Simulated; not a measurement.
CaSe

Input

```
crystal:
  lattice:
    - [0.0, -2.956, -2.956]
    - [2.956, 0.0, -2.956]
    - [2.956, -2.956, 0.0]
  atoms:
    - { symbol: Ca, position: [0.0, 0.0, 0.0] }
    - { symbol: Se, position: [0.5, 0.5, 0.5] }
basis:
  ecutwfc: 500
kpoints:
  mp_grid: { grid: [8, 8, 8] }
hamiltonian:
  xc: r2scan
scf:
  occupations: { method: gaussian, width: 0.02 }
output:
  forces: true
  stress: true
  eigenvalues: true
  write_density: true
  write_potential: true
  elf: true
  volumetric_format: npy
relax:
  adjacent_minimum: "off"
  f_tol: 0.005
  max_steps: 80
  cell: { stress_tol: 0.05 }
```

Launched as:

```sh
dft run input.yaml --threads 2 --pin off --max-ram 6144MiB --backend cpu --events-out ev --progress --plain --runs-dir out
```

Below, planes, directions and counts refer to the conventional cell (a = 5.93 Å, b = 5.93 Å, c = 5.93 Å, α = 90.00°, β = 90.00°, γ = 90.00°).

The fields are those of the relaxed geometry.

Space group Fm-3m.

Level of theory: DFT r2SCAN, scalar-relativistic, plane waves, PAW.

Q: What will maps of the valence pseudo-density and electron localisation function show?

A: Ca–Se (2.97 Å): ρ is about 0.19 e/Å³ halfway, with its minimum of 0.16 e/Å³ about 1.3 Å from Ca; the ELF is about 0.40 at the midpoint; a closed-shell, largely ionic contact.

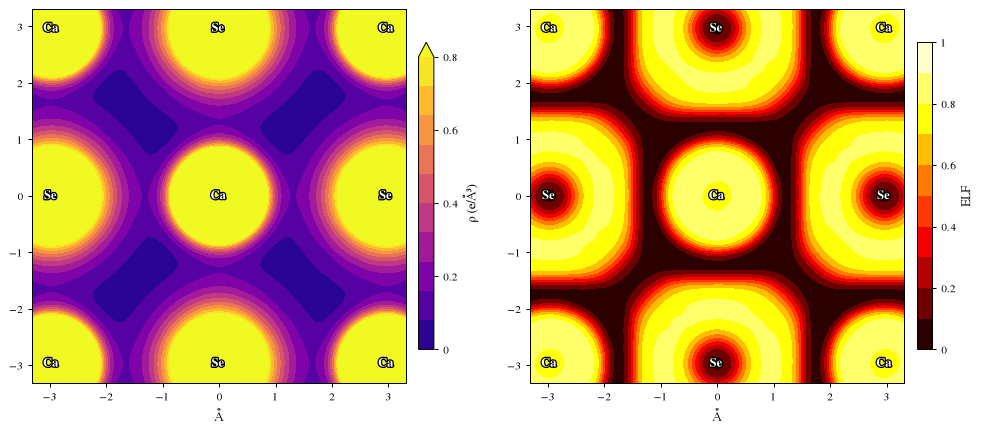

Computed valence pseudo-density and electron localisation function on the (100) plane of the conventional cell, in this order. 

The r2SCAN cell relaxation behind this (2 atoms in its input) needed 7.7 s (wall time) on 2 threads (processor not recorded). The program was a development build.
